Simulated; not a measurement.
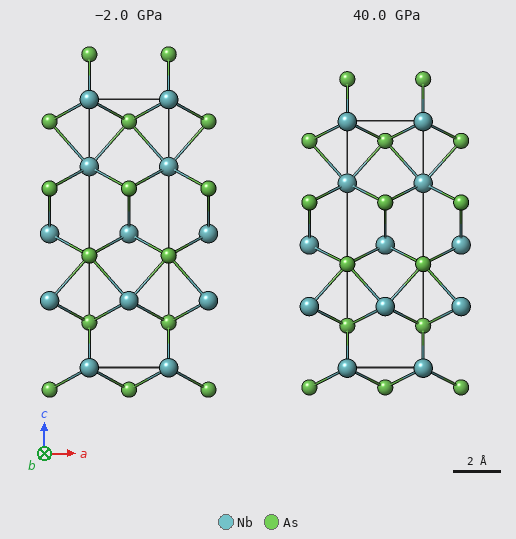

A crystal of NbAs (set up in I4_1md), relaxed (cell and atoms) at several target pressures. The picture shows the first and the last member. Style: ball-and-stick. Shown: the conventional cell (2 times the calculation's cell), along the b axis. Lengths and directions refer to the drawn axes.

Computed with an electronic-structure code: DFT PBEsol, scalar-relativistic, plane waves, PAW. (plane-wave cutoff 420 eV; k-point mesh 18 × 18 × 18; occupations gaussian; smearing width 0.1 eV; no spin polarisation; cell and atoms relaxed; force threshold 0.008 eV/Å)

```tsv
pressure (GPa)	volume (Å³/atom)	a (Å)	c (Å)
−2.0	17.351	3.451	11.657
0.0	17.142	3.439	11.593
2.0	16.951	3.430	11.528
5.0	16.686	3.415	11.448
10.0	16.288	3.393	11.317
20.0	?	?	?
40.0	14.575	3.298	10.718
```

Q: Fill in the missing row.

A: Murnaghan's form V = V₀(1 + B′P/B₀)^(−1/B′), with V₀ = 17.142 Å³ from the row at zero pressure, fits the other rows with B₀ = 176 GPa and B′ = 3.97 (largest miss 0.009 Å³). At 20.0 GPa it gives 17.142 × (1 + 3.97 × 20.0/176)^(−1/3.97) = 15.607 Å³ per atom. The calculation gives 15.613 Å³/atom (a = 3.356 Å, c = 11.088 Å). The estimate is 0.006 Å³/atom too low. From the first member to the last: Nb–Nb 3.387 → 3.146 Å, As–Nb 2.619 → 2.477 Å.

The whole series:

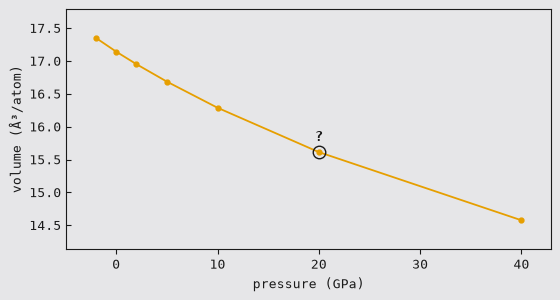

Whether another phase lies lower wasn't checked.

Timing: 6 of the runs behind this (inputs of 4 atoms) took 3.1 to 3.5 min of wall time each (median 3.3 min), on one thread of Intel Xeon 6975P-C (Granite Rapids). Launch command: `dft run input.yaml --threads 1 --pin off --max-ram 2560MiB --backend cpu --events-out ev --progress --plain --runs-dir out`. The hosts were shared, so the times are rough. The program was a development build.
